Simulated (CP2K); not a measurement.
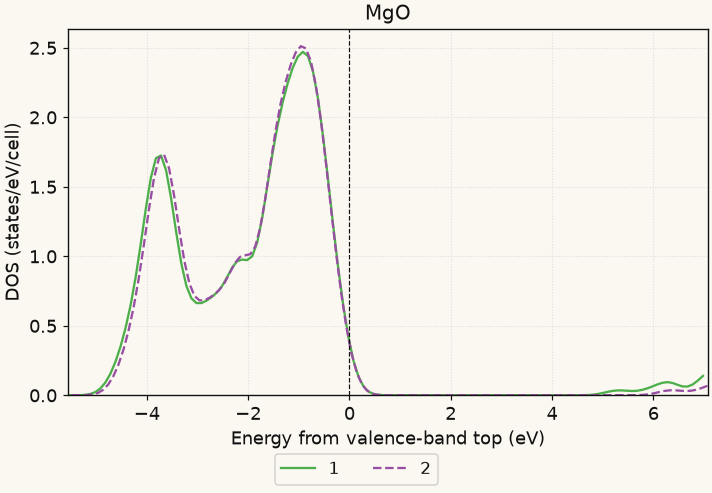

Total densities of states of rocksalt MgO, space group Fm-3m, 2 atoms in the primitive cell (cubic a = 4.194 Å), by two methods on the same cell. The DOS curves are built from the levels of the k mesh with Gaussians 0.55 eV wide, which also blur the band edges; ripples of that width can come from the mesh. Each is counted from its own valence-band top.

**Which curve is which? The methods: r2SCAN, PBEsol.**

1 is PBEsol; 2 is r2SCAN. PBEsol gives a gap of 4.68 eV and r2SCAN gives a gap of 5.75 eV.

Settings. PBEsol: POTENTIAL_UZH Mg GTH-PBE-q10, O GTH-PBE-q6; TZVP-MOLOPT-PBE-GTH basis, no spin polarisation, no spin-orbit coupling, 11×11×11 k mesh, Fermi-Dirac smearing of 0.01 eV (CP2K 2026.2). r2SCAN: POTENTIAL_UZH Mg GTH-SCAN-q10, O GTH-SCAN-q6; TZVP-MOLOPT-SCAN-GTH basis, no spin polarisation, no spin-orbit coupling, 11×11×11 k mesh, Fermi-Dirac smearing of 0.1 eV (CP2K 2026.2).

Gaps are the smallest over all k points computed. The cell is at 5 GPa in r2SCAN and 7 GPa in PBEsol. The basis of atomic orbitals isn't converged, which shifts gaps and empty levels. LDA, GGA and most meta-GGA functionals understate gaps. The cell is a database's computed one. PBEsol: the potentials were made for another functional.

Wall time of the runs with 2 atoms in the input: PBEsol band structure, 27 s on 2 threads; r2SCAN band structure, 76 s on one thread. They ran on Arm Neoverse V1. Launch command of the longer: `OMP_NUM_THREADS=1 cp2k.psmp -i mgo_bands.inp -o mgo_bands.out`. The times give a sense of scale, and aren't a controlled comparison. The hosts were shared, so the times are rough.
